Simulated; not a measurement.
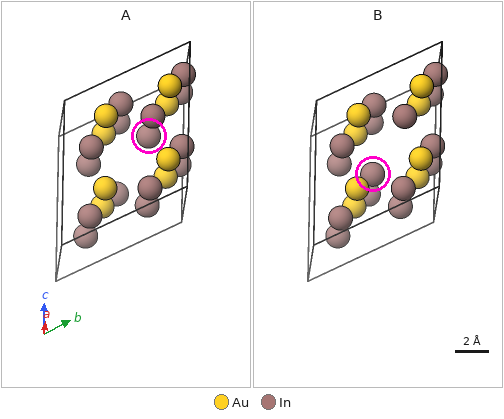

The two relaxed end points of a path for a defect cell of composition In15Au8 with an In vacancy (23 atoms in the cell). The picture is a spheres-only view of the reduced simulation cell (origin moved), seen from a free direction. The moving atom is ringed, with any periodic copies. Lengths and directions refer to the drawn axes.

Theory: DFT, PAW plane waves, PBE.

Settings: plane-wave cutoff 420 eV; k-point mesh 2 × 2 × 2; Gaussian smearing 0.1 eV; 5 movable images; climbing image; force threshold 0.05 eV/Å; iteration limit 40.

Start:
```
CELL_PARAMETERS angstrom
0.00000 6.59362 6.59362
6.59362 0.00000 6.59362
6.59362 6.59362 0.00000
ATOMIC_POSITIONS crystal
Au 0.99858 0.00506 0.99848
In 0.12571 0.12594 0.12549
In 0.36337 0.38822 0.36314
Au 0.99379 0.00399 0.50139
In 0.12560 0.12602 0.62342
In 0.36356 0.38806 0.88543
Au 0.99876 0.50096 0.99835
In 0.37460 0.87701 0.37440
Au 0.99856 0.50108 0.50242
In 0.12567 0.62810 0.62332
In 0.36338 0.86579 0.88560
Au 0.50161 0.00380 0.99365
In 0.62354 0.12594 0.12546
In 0.88583 0.38826 0.36317
Au 0.50146 0.00394 0.50135
In 0.62456 0.12702 0.62440
In 0.87457 0.37705 0.87441
Au 0.50255 0.50097 0.99832
In 0.62366 0.62796 0.12532
In 0.88571 0.86589 0.36328
Au 0.50155 0.49627 0.50115
In 0.62353 0.62806 0.62330
In 0.88587 0.86576 0.88568
```

End:
```xyz
23
Lattice="0.0000 6.5936 6.5936 6.5936 0.0000 6.5936 6.5936 6.5936 0.0000" Properties=species:S:1:pos:R:3 pbc="T T T"
Au    6.5888    6.5707    0.0239
In    1.6573    1.6388    1.5106
In    4.9537    4.9357    4.9689
Au    3.3192    3.3000    0.0231
In    4.9538    4.9353    1.6590
In    8.2503    8.2328    4.9549
Au    9.8735    6.6092    3.3325
In    8.2374    4.9359    8.2518
Au    6.5890    3.2998    3.2939
In    8.2508    4.7875    4.9554
In   11.5476    8.2470    8.2521
Au    6.6279    9.8565    3.3317
In    1.6572    5.0842    4.9555
In    4.9539    8.2181    8.2521
Au    3.3186    6.5717    3.2935
In    4.8070    8.2325    4.9550
In    8.2644   11.5291    8.2525
Au    9.8735    9.8558    6.5780
In    4.9537    4.9359    8.2518
In    5.1012    1.6385    4.9555
Au    6.6277    6.6091    6.5780
In    8.2505    8.2326    8.3989
In   11.5476   11.5293   11.5351
```

Q: Predict the minimum-energy path and its barrier.

A: The two ends have the same energy, and the highest point, image 3, lies 0.50 eV above the start. It is a vacancy jump: a nearby atom moves into the empty site and leaves its own site empty. An In atom travels furthest, 3.00 Å from end to end, along [1 −1 −1], on a straight line. At the highest image its nearest neighbour (Au) is 2.65 Å away, against 2.78 Å at the start, and the surrounding atoms stand up to 0.30 Å off the mean of their end positions. The band converged in 5 iterations, with a climbing image at the top.

Energies of the converged images:

| image | path (Å) | E (eV) |
| --- | --- | --- |
| 0 | 0.00 | 0.000 |
| 1 | 0.59 | 0.077 |
| 2 | 1.17 | 0.343 |
| 3 | 1.76 | 0.495 |
| 4 | 2.35 | 0.344 |
| 5 | 2.93 | 0.077 |
| 6 | 3.52 | 0.000 |

The geometry at the top of the path:

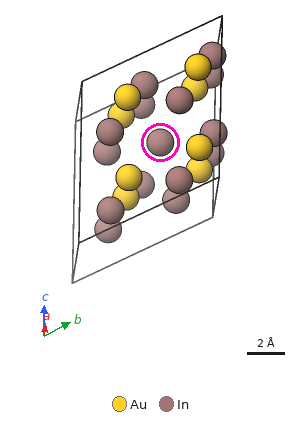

The run took 15 min on 4 threads of Arm Neoverse V1, with other jobs on the host, peak memory 5.3 GiB.
